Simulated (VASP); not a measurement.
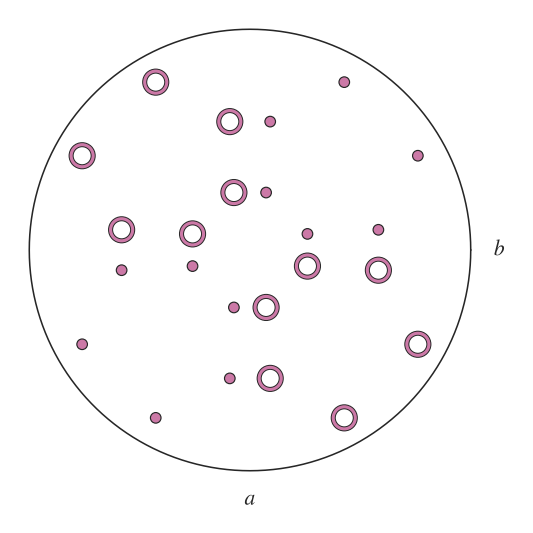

Stereographic projection: filled dots lie in the upper hemisphere, open rings in the lower. The c axis points at the viewer. The poles are all faces of one general form. Computed from the symmetry operations of a computed or model structure of composition AlP.

Question: Name the crystal class.

Answer: -43m (Td), order 24, cubic system: three −4 axes, four threefold axes, six mirror planes.

Question: Can such a crystal be piezoelectric, pyroelectric or chiral?

Answer: It is not centrosymmetric; not polar, but piezoelectricity is allowed; it is not chiral.

Cost: the HSE06 cell relaxation behind this (2 atoms in its input) needed 2.7 min of wall time on 4 MPI ranks of Intel Xeon Platinum 8488C (Sapphire Rapids). Command: `mpirun -np 4 vasp_std > vasp.out`. The host was shared with other jobs.
